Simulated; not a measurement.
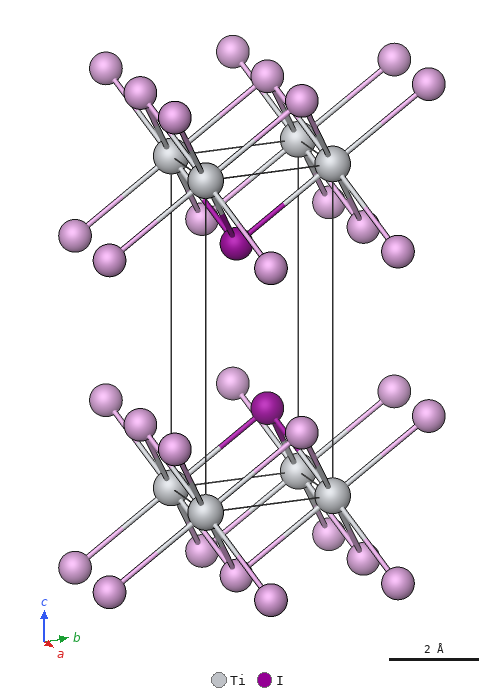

Crystal structure, ball-and-stick style, seen slightly off an axis. The conventional unit cell is outlined; an atom on or near a face, edge or corner is repeated at each equivalent position. Periodic images bonded to atoms of the box are shown as well, in fainter colours.

The lattice constants are a = 3.86 Å, b = 3.86 Å, c = 7.62 Å, α = 90.00°, β = 90.00°, γ = 120.00°.

> What composition does the cell have?

TiI2. The cell holds 1 Ti, 2 I, counting shared atoms by their share.

> State the space group and its number.

P-3m1 (No. 164), with Ti on 1a and I on 2d.

> What does the coordination shell of Ti look like?

Each Ti has six I in an octahedral arrangement at about 2.8 Å.

> To which atoms is each I bonded?

Each I has three Ti in a trigonal pyramidal arrangement at about 2.8 Å.

The structure comes from a structure listed in the Materials Project. Earlier steps of the study may have refined or changed the cell and positions. It was set up as input for a calculation with the program.

Run time: the PBE single point behind this (3 atoms in its input) lasted 0.04 s of wall time on one thread (processor not recorded). Launch command: `dft run input.yaml --threads 1 --pin off --max-ram 1331MiB --backend cpu --events-out ev --progress --plain --runs-dir out`. The program was a development build.
